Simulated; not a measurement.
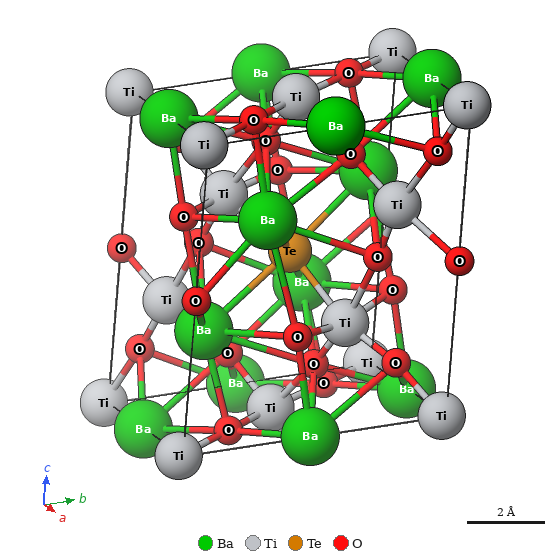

Figure: ball-and-stick view slightly off an axis. The edges of the supercell are marked. The host is BaTiO3, in a cell of 30 sites, and the cell is neutral.

Identify the point defect.

Tellurium on an oxygen site (a substitutional impurity). It is bonded to four Ba and two Ti in a distorted octahedral arrangement (about 3.0 to 3.1 Å to Ba, 2.4 Å to Ti).

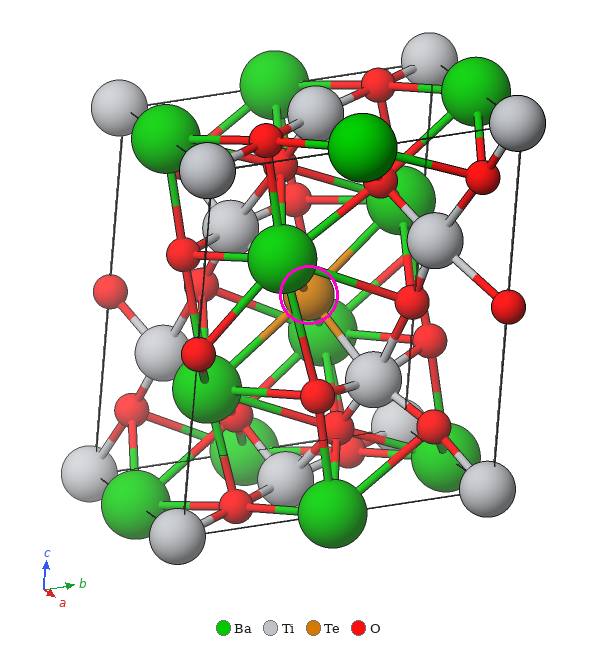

The same cell with a ring at the defect's site.

The atoms were relaxed in the host's cell with DFT PBE, scalar-relativistic, plane waves, PAW.

Time and hardware: the PBE relaxation behind this (30 atoms in its input) took 60 s of wall time on 8 threads of Arm Neoverse V1, with a peak memory of 1.3 GiB. The machine was shared, and the program was a development build.
